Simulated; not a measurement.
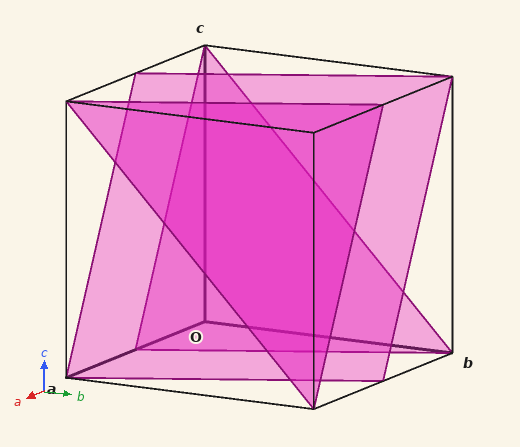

Every member of one family of equally spaced planes, hx + ky + lz = a whole number, that cuts the unit cell is shaded (one member passes through the origin O, touching the cell only at an edge or corner). Crystal: TlF, a calculation's input that goes back to an entry of the Crystallography Open Database (an earlier step may have relaxed or displaced it). All values are computed from the atomic coordinates in the standard setting (tolerance 0.002 Å).

a = 5.513 Å, b = 5.513 Å, c = 5.513 Å, α = 90.00°, β = 90.00°, γ = 90.00°.

Which (hkl) family is drawn?

(2 1 1); the opposite sign names the same planes. The member next to the origin meets the axes a at 1/2, b at 1, c at 1.

What is the spacing?

d = 2.251 Å.

The space group is Fm-3m (No. 225). How many reflections hkl are equivalent to this one (itself included), and does it occur?

24 reflections are equivalent in the Laue class m-3m. The reflection is systematically absent, by the centring.

Time and hardware: the r2SCAN single point behind this (2 atoms in its input) took 3.1 s (wall time) on 4 threads of Intel Xeon Platinum 8259CL (Skylake/Cascade Lake), with a peak memory of 0.48 GiB. The host was shared, so the time is rough. The program was a development build.
